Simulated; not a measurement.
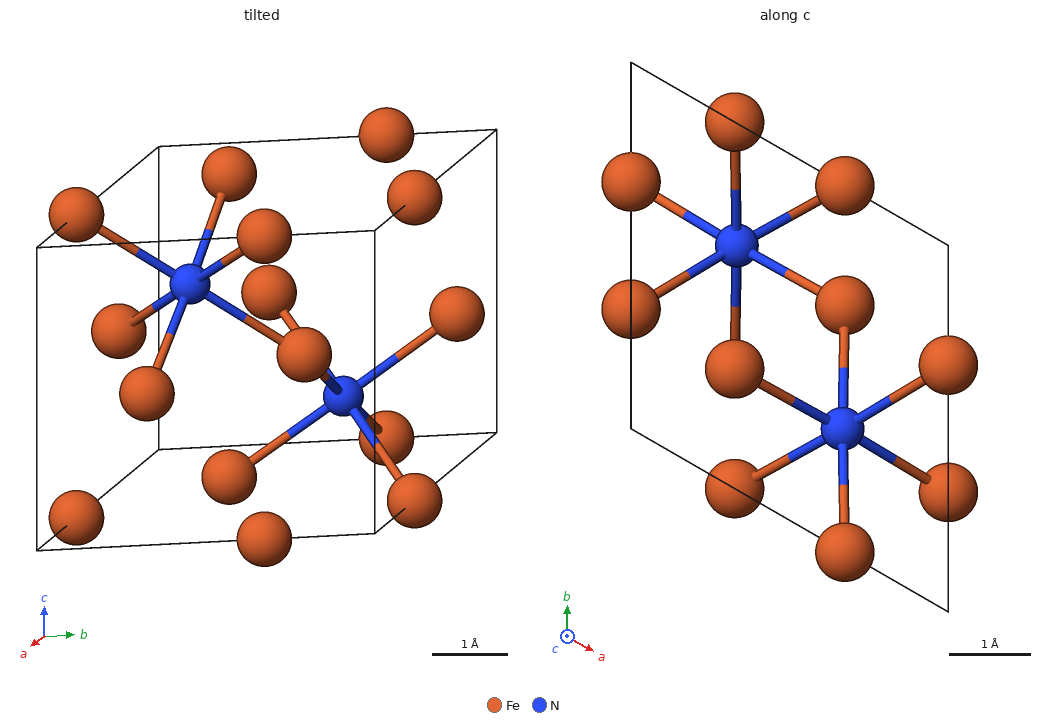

Ball-and-stick representation of a periodic structure, projected slightly off an axis and along the c axis. The edges of the conventional unit cell are marked. Cell: a = 4.57 Å, b = 4.57 Å, c = 4.26 Å, α = 90.00°, β = 90.00°, γ = 120.00°.

Starting structure: a structure as deposited in the Crystallography Open Database. Earlier steps of the study, as a rule a relaxation of our own, may have changed the cell and positions, so they can lie some per cent off the listed ones. A calculation with the program used it as input.

> In words:

Composition: Fe$_{3}$N. Space group: P6_322 (No. 182). Lattice: primitive hexagonal. With Z = 2, the cell contains 6 Fe, 2 N. The neighbours of Fe are two N in a bent arrangement at about 1.9 Å. About every N there are six Fe in an octahedral arrangement at about 1.9 Å. Some metal-metal contacts may not be counted. The bonds build a three-dimensional framework.

Theory: DFT PBEsol, scalar-relativistic, plane waves, PAW. Numerical settings: a basis cut at 420 eV, a 12×12×8 grid in reciprocal space, Gaussian smearing of 0.1 eV, collinear spins.

> Which atoms carry magnetic moments in this run, and how do they order?

The state reached is ferromagnetic. Sizes: Fe 1.8 μB; net moment 11.5 μB in the run's cell of 8 atoms.

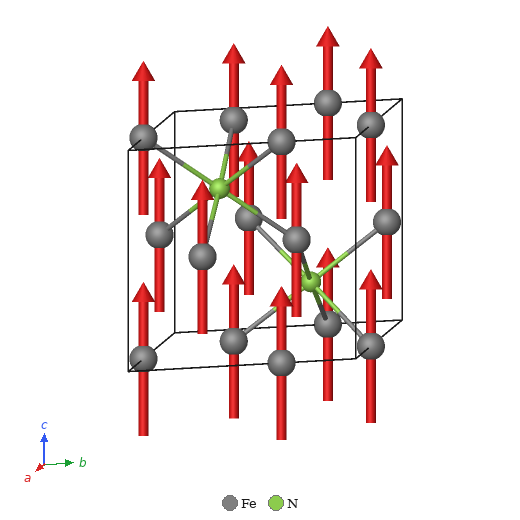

Site moments above 0.25 μB as arrows, small induced ones on non-metal atoms left out (red along the largest or up, blue against, purple across). The run's cell of 8 atoms is drawn.

> Predict the gap.

No gap: in this calculation bands cross the Fermi level.

> How charged are the atoms, by the Bader scheme?

Fe +0.44 e; N -1.31 e.

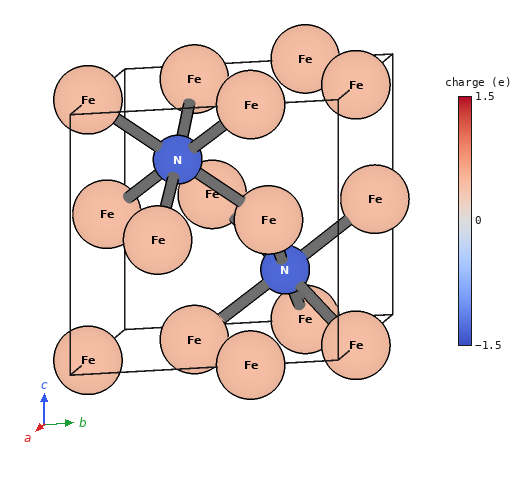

The atoms coloured by those charges. The run's cell of 8 atoms is drawn.

> Is this the optimised geometry for these settings?

Yes. All forces vanish to within 0.01 eV/Å. The pressure is 0.0 GPa, close to zero.

A run of the calculation behind this (8 atoms in its input, 2 SCF iterations) took 4.5 min of wall time on 2 threads of Intel Xeon Platinum 8259CL (Skylake/Cascade Lake), with a peak memory of 1.3 GiB. Launch command: `dft run input.yaml --threads 2 --pin off --max-ram 5120MiB --backend cpu --events-out ev --progress --plain --runs-dir out`. The host was shared, and the program was a development build.
